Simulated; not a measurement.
System: SrC2, space group I4/mmm, 3 atoms in the primitive cell, relaxed with r2SCAN; a = 4.101 Å, c = 6.806 Å (tetragonal axes). Starting point: PBE, built-in PAW set, no spin polarisation, no spin-orbit coupling, 6×6×6 k mesh, 420 eV cutoff, fixed occupations. Many-body step: G0W0 with empty bands 170, screening cutoff 120 eV and frequency treatment contour deformation.

In PBE the smallest gap over these k points is 1.71 eV, with direct gaps of 2.47 eV at X, 3.44 eV at Z and 4.42 eV at Γ.

> What does G0W0 give?

Over the k points that were corrected, the smallest gap goes from 1.71 eV in PBE (Z to X) to 3.43 eV in G0W0 (Z to X), a change of +1.72 eV (+101 %). Counted from the valence top, the lowest empty level moves by +1.72 eV at X, +1.67 eV at Z and +2.02 eV at Γ; over the 23 points that were corrected the shifts run from +1.67 to +2.02 eV: a spread of 0.35 eV on a mean of 1.84 eV, so one scissor shift describes this level only roughly. The top filled level also moves against the valence top, by −0.10 eV at (0.00, 0.17, 0.00). Down to 1.7 eV under the top, the filled levels drop by about 0.09 eV more for each eV of depth, so the valence band is stretched by about 9 %.

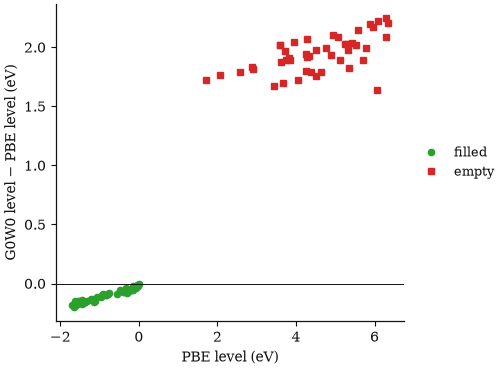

Change of each level from PBE to G0W0 against its PBE energy, both sets counted from their own valence top.

| k point | PBE direct gap (eV) | G0W0 direct gap (eV) |
| --- | --- | --- |
| X | 2.47 | 4.28 |
| Z | 3.44 | 5.11 |
| Γ | 4.42 | 6.53 |

The k mesh is thin for GW. The cell comes from a database of computed structures, and whether it is the stable form of this composition wasn't checked. Bands, cutoffs and mesh are finite, so these values aren't at the basis limit.

The run behind this (3 atoms in its input) took 3.3 min (wall time) on 2 threads of Arm Neoverse V2, with a peak memory of 0.55 GiB. The command was `dft run input.yaml --threads 2 --pin off --max-ram 2211MiB --backend cpu --events-out ev --progress --plain --runs-dir out`. The host was shared, so the time is rough. The program was a development build.
